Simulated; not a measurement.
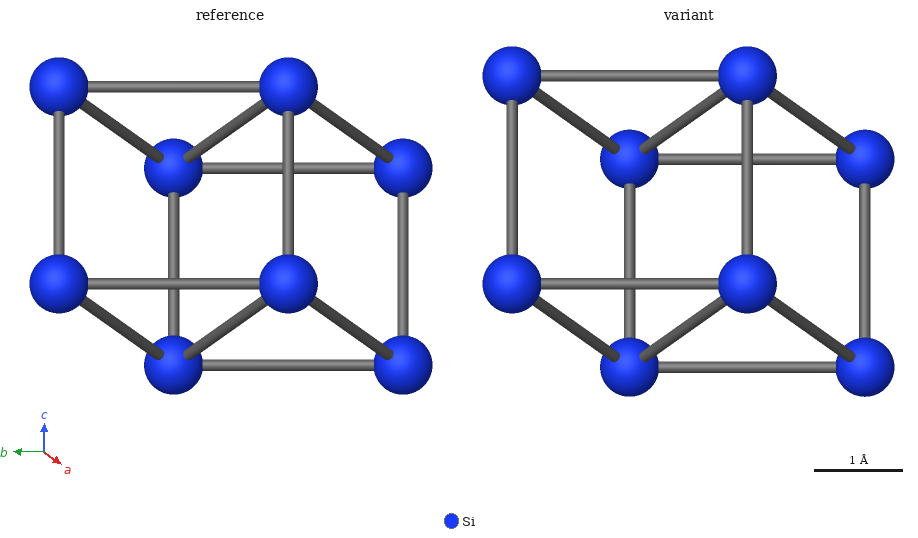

Left: a symmetric starting cell of Si. Right: the same structure after one change, at the same scale. A ball-and-stick model of the cell of the calculation, seen from a free direction.

All numbers below come from DFT PBE, scalar-relativistic, plane waves, PAW. (plane-wave cutoff 420 eV; k-point mesh 18 × 18 × 16; occupations gaussian; smearing width 0.1 eV; no spin polarisation)

> Which change leads from the left to the right?

The cell is strained by +5.6 % along c and +2.6 % across it (volume +11.1 %), the atoms keeping their fractional coordinates. No relaxation follows. The starting cell wasn't computed here and needn't be at equilibrium, so the pressure needn't be due to the change alone.

> And its effect?

The pressure is −6.9 GPa (not all of it need come from the change, since the unchanged cell can be under pressure at this level too). The principal stresses (compression positive) are −10.7 GPa along c and −4.9 GPa across it. All forces vanish by symmetry. Some distances before and after: Si–Si 2.466 → 2.604 Å, Si–Si 2.621 → 2.688 Å. The space group stays P6/mmm (No. 191).

Time and hardware: the PBE single point behind this needed 1.1 s (wall time) on one thread (processor not recorded). The command was `dft run input.yaml --threads 1 --pin off --max-ram 1331MiB --backend cpu --events-out ev --progress --plain --runs-dir out`. The program was a development build.
